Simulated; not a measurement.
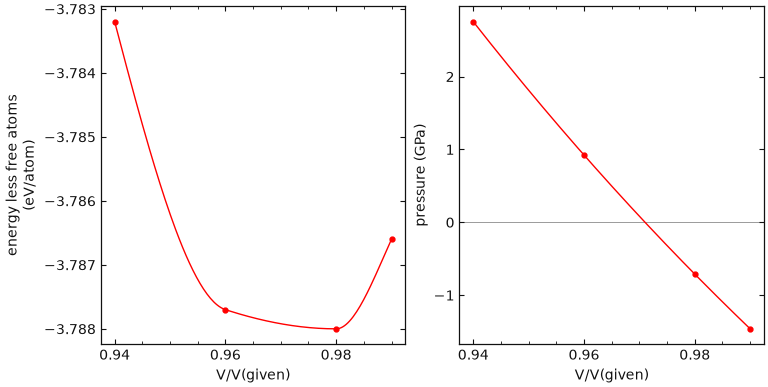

Calculation: periodic Kohn-Sham DFT of a crystal at fixed atoms, scaled to the stated factor times the given cell; pressure positive in compression, energy less spherical unpolarised free atoms. Level: PBEsol.

method all-electron LAPW; relativity scalar; k mesh 9×9×9; occupations Fermi–Dirac; smearing width 0.01 eV; basis error target 0.25 (meV/atom); nucleus Gaussian.

Cell as given: a = 3.825 Å, b = 3.825 Å, c = 3.825 Å, α = 60.00°, β = 60.00°, γ = 60.00°; 2 atoms.

Energy less free atoms and pressure against V/V(given) for ZnS, space group F-43m (No. 216).

V(given) is 19.79 Å³/atom.

The energy less free atoms is −3.7832 eV/atom at V/V(given) 0.94 and −3.7866 eV/atom at 0.99; the lowest computed point is at V/V(given) 0.98 (−3.7880 eV/atom), and no other minimum shows among the points. The pressure falls from 2.753 GPa at V/V(given) 0.94 to −1.462 GPa at 0.99, and changes sign near 0.97.

Input of one of the runs behind the figure:
```
crystal:
  lattice:
    - [0.0, 2.6864974396, 2.6864974396]
    - [2.6864974396, 0.0, 2.6864974396]
    - [2.6864974396, 2.6864974396, 0.0]
  atoms:
    - { symbol: Zn, position: [0.0, 0.0, 0.0] }
    - { symbol: S, position: [0.75, 0.75, 0.75] }
kpoints:
  mp_grid: { grid: [9, 9, 9] }
  band_path:
    path:
      - [0.0, 0.0, 0.0]
      - [-0.5, -0.5, 0.0]
      - [-0.375, -0.375, 0.25]
      - [-0.375, 0.0, 0.375]
      - [0.0, 0.0, 0.0]
      - [0.0, 0.0, 0.5]
      - [-0.5, -0.25, 0.25]
      - [-0.5, -0.5, 0.0]
    npoints: 5
scf:
  occupations: { method: fermi_dirac, width: 0.01 }
hamiltonian:
  xc: pbesol
  pseudopotentials: { kind: all_electron, lapw: { basis_error: 0.00025 } }
output:
  forces: true
  stress: true
  eigenvalues: true
```

Command:
```bash
dft run input.yaml --threads 1 --pin off --max-ram 3072MiB --backend cpu --events-out ev --progress --plain --runs-dir out
```

Timing: 4 timed runs behind this (inputs of 2 atoms) took 15 to 16 s of wall time each, on one thread of Intel Xeon Platinum 8375C (Ice Lake). The hosts were shared with other jobs. The program was a development build.
